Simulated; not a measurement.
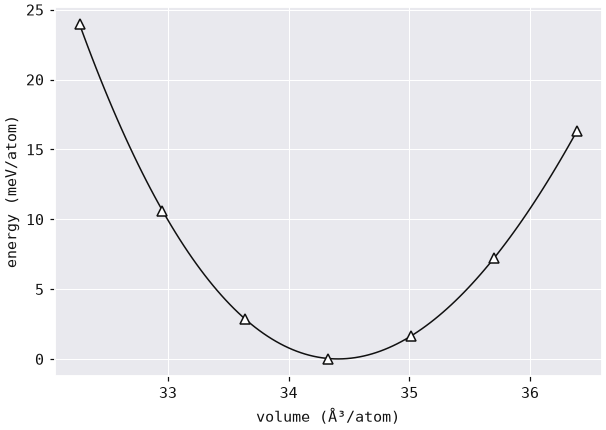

The figure shows the energy against volume for Bi, space group P2_1/m (No. 11).

Starting cell:
```yaml
crystal:
  lattice:
    - [4.65841, 0.00000, 0.00000]
    - [0.00000, 4.52639, 0.00000]
    - [-0.34597, 0.00000, 6.51195]
  atoms:
    - { symbol: Bi, position: [0.25137, 0.25000, 0.74873] }
    - { symbol: Bi, position: [0.74863, 0.75000, 0.25127] }
    - { symbol: Bi, position: [0.24989, 0.25000, 0.24888] }
    - { symbol: Bi, position: [0.75011, 0.75000, 0.75112] }
```

Computed with an electronic-structure code: plane-wave DFT, no spin polarisation; energies at scaled volumes of the given cell, shape and fractions fixed, counted from the fit's minimum, third-order Birch-Murnaghan fit. Level: r2SCAN.

- k mesh: 6×6×4
- occupations: Fermi–Dirac
- smearing width: 0.05 eV
- potentials: built-in PAW
- wave cutoff: 500 eV
- density cutoff: 2000 eV

This calculation gives: equilibrium volume 34.41 Å³/atom and bulk modulus 51.0 GPa.

Now the level changes from r2SCAN to PBE. The second calculation uses wave cutoff 420.0 eV. What happens?

The equilibrium volume rises from 34.41 to 35.13 Å³/atom (+2.1 %) and the bulk modulus falls from 51.0 to 46.4 GPa (−9.0 %).

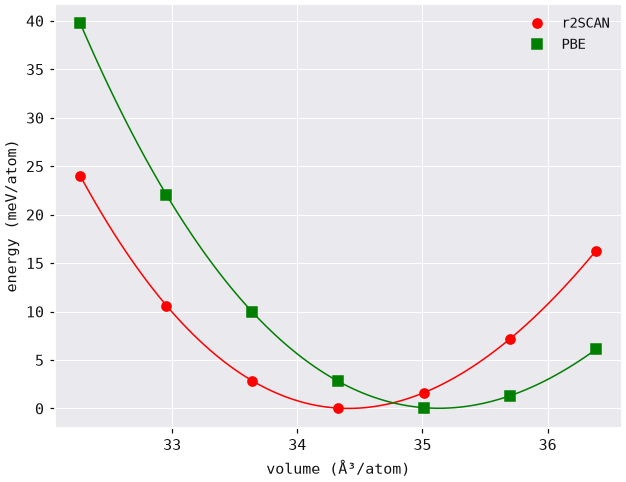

The two results together.

For both, limits of the calculation: spin-orbit coupling left out, heavy elements; the atomic fractions, and in a volume scan the shape, are frozen while scaling, which makes layered, chain and framework solids too stiff.

V0 and the bulk modulus come from third-order Birch–Murnaghan fits.

Wall time of the runs with 4 atoms in the input: PBE single point (7 runs), 11 to 16 s each; r2SCAN single point (7 runs), 24 to 36 s each; PBE equation of state, 88 s; r2SCAN equation of state, 3.3 min. They ran on 2 threads of Arm Neoverse V1. The times give a sense of scale, and aren't a controlled comparison. The hosts were shared with other jobs. The program was a development build.
